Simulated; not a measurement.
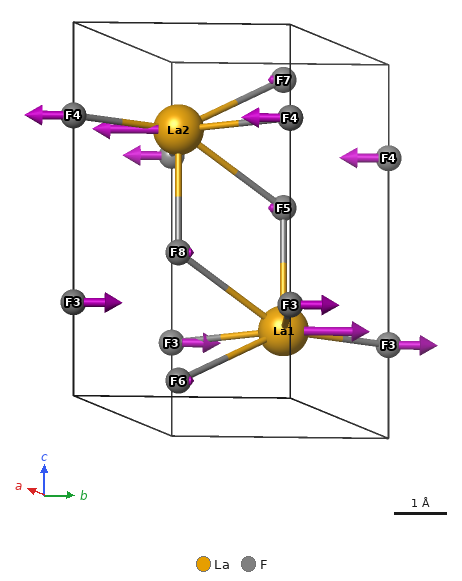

The lowest optical mode of a crystal of LaF₃, space group P6₃/mmc (No. 194), at the zone centre. The purple arrows give the relative displacements of the atoms. A ball-and-stick model of the cell of the calculation, seen from a free direction.

Level of theory: DFT PBE, scalar-relativistic, plane waves, PAW.

The input:
```yaml
crystal:
  lattice:
    - [4.1983098057, 0.0, 0.0]
    - [-2.0991549029, 3.6358429446, 0.0]
    - [0.0, 0.0, 7.3846186531]
  atoms:
    - { symbol: La, position: [0.3333333333, 0.6666666667, 0.25] }
    - { symbol: La, position: [0.6666666667, 0.3333333333, 0.75] }
    - { symbol: F, position: [0.0, 0.0, 0.25] }
    - { symbol: F, position: [0.0, 0.0, 0.75] }
    - { symbol: F, position: [0.3333333333, 0.6666666667, 0.5784540666] }
    - { symbol: F, position: [0.6666666667, 0.3333333333, 0.0784540666] }
    - { symbol: F, position: [0.3333333333, 0.6666666667, 0.9215459334] }
    - { symbol: F, position: [0.6666666667, 0.3333333333, 0.4215459334] }
basis:
  ecutwfc: 420
kpoints:
  mp_grid: { grid: [6, 6, 4] }
hamiltonian:
  xc: pbe
scf:
  occupations: { method: fixed }
output:
  eigenvalues: true
phonons:
  method: dfpt
  dielectric: true
  rigid_motions: translations
  eigenvectors: true
  qmesh: [2, 2, 1]
  temperatures: { t_max: 1000, t_step: 100 }
  qpath:
    path:
      - [[0.0, 0.0, 0.0], [0.5, 0.0, 0.0], [0.33333333, 0.33333333, 0.0], [0.0, 0.0, 0.0], [0.0, 0.0, 0.5], [0.5, 0.0, 0.5], [0.33333333, 0.33333333, 0.5], [0.0, 0.0, 0.5]]
      - [[0.5, 0.0, 0.5], [0.5, 0.0, 0.0]]
      - [[0.33333333, 0.33333333, 0.5], [0.33333333, 0.33333333, 0.0]]
    npoints: 8
```

Run as
```bash
dft run input.yaml --threads 1 --pin off --max-ram 2560MiB --backend cpu --events-out ev --progress --plain --runs-dir out
```

Frequencies are those without the non-analytic (LO–TO) term.

Is this crystal at a minimum with respect to the drawn distortion?

Yes: this softest mode has a real frequency, and so have all others here. That speaks for this wave vector alone: the rest of the zone isn't judged here. This is the E₂g mode (doubly degenerate; one member of the set is drawn) at 59 cm⁻¹, the lowest optical level, Raman-active by symmetry. All motion is along b; atoms of one kind move against one another, with no net shift of any sublattice; the kinetic energy is shared as La 95 %, F 5 %.

Timing: a run of the PBE phonon calculation behind this took 4.6 min of wall time on one thread of Intel Xeon 6975P-C (Granite Rapids), with a peak memory of 1.2 GiB. The host was shared, and the program was a development build.
